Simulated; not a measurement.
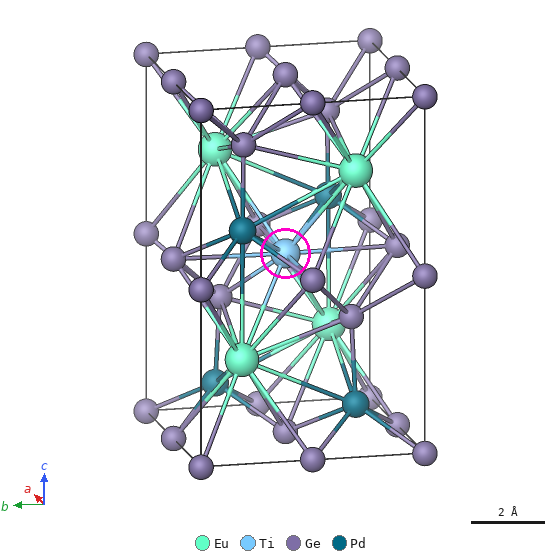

Crystal structure, ball-and-stick style, seen from a general direction. Atoms at the boundary of the supercell (the box) are drawn once for each face, edge or corner they touch. The host is EuGe₃Pd, in a cell of 20 sites, and the cell is neutral. A ring marks the defect's site.

### Where does the cell differ from the host, and how?

Titanium on a germanium site (a substitutional impurity). It is bonded to six Ge, four Eu and two Pd (about 2.6 to 3.2 Å to Ge, 3.4 to 3.5 Å to Eu, 2.6 Å to Pd).

The atoms were relaxed in the host's cell with DFT PBE, scalar-relativistic, plane waves, PAW.

Run time: the PBE relaxation behind this (20 atoms in its input) took 6.2 min (wall time) on 8 threads of Arm Neoverse V2, with a peak memory of 3.5 GiB. The machine was shared, so the time is rough. The program was a development build.
